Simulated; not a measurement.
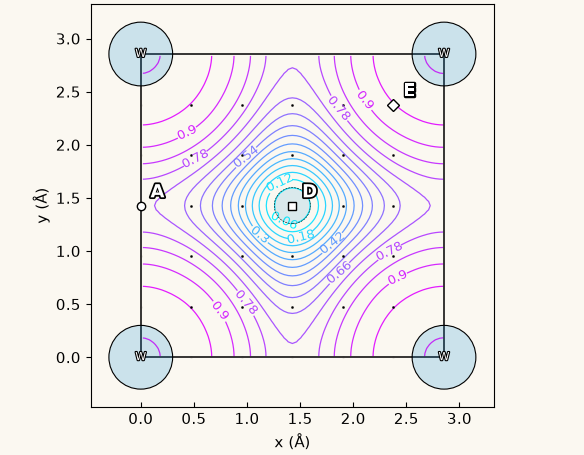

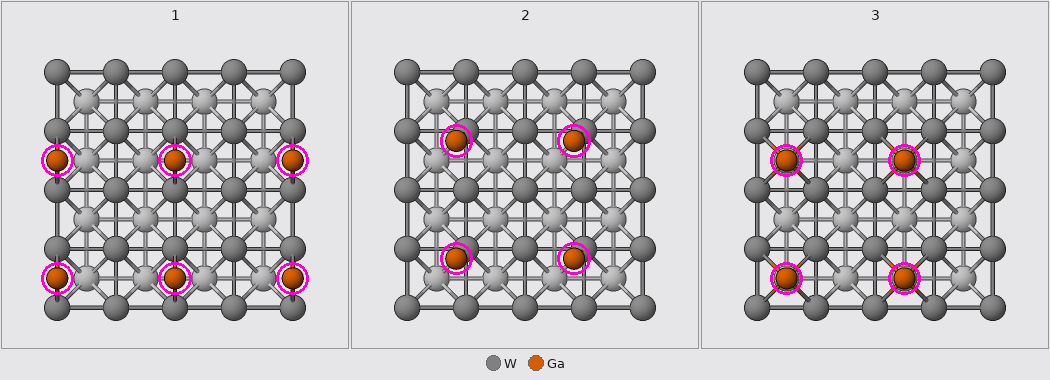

Ga on a W(100) slab cut from the Fm-3m phase, its upper half relaxed before the scan (12 atoms of substrate and one adsorbate in a 2 × 2 cell). Ga is moved over the surface cell; relaxed at each place: the height of the adsorbate's atoms; substrate rigid; the origin of the map has the adsorbate above W9. Places are given modulo a cell vector. The map is drawn in real space over the plane of the surface. The grid has 6 × 6 points; 10 points were computed and 26 follow by symmetry. Places are given in fractions of the 1 × 1 surface cell. Energies are in eV, from the lowest grid point. Computed with DFT PBE, scalar-relativistic, plane waves, PAW. Settings: cutoff 420 eV, k-mesh 5×5×1, gaussian smearing 0.1 eV, no spin polarisation.

The picture shows contour lines labelled in eV, dots at the grid points, labelled circles for the atoms of the top layer and small ones for the second layer, the outline of one cell of the plane, lettered points. Between grid points the surface is interpolated. The numbered pictures are the structures at these points, in random order. Rings mark the moved atoms.

Which structure belongs to which point?

A is structure 1: a bridge site between two W atoms, (0/6, 3/6) of the cell vectors, 0.73 eV; D is structure 3: a fourfold hollow over a second-layer W atom, (3/6, 3/6) of the cell vectors, 0.00 eV; E is structure 2: (5/6, 5/6) of the cell vectors [nearest 1 W at 2.56 Å], 0.96 eV.

PAW datasets: the set soft_1.

Run time: the run behind this (13 atoms in its input) took 15 min of wall time on 4 threads of Arm Neoverse N1. Launch command: `dft run input.yaml --threads 4 --pin off --max-ram 12288MiB --backend cpu --events-out ev --progress --plain --runs-dir out`. The host was shared with other jobs. The program was a development build.
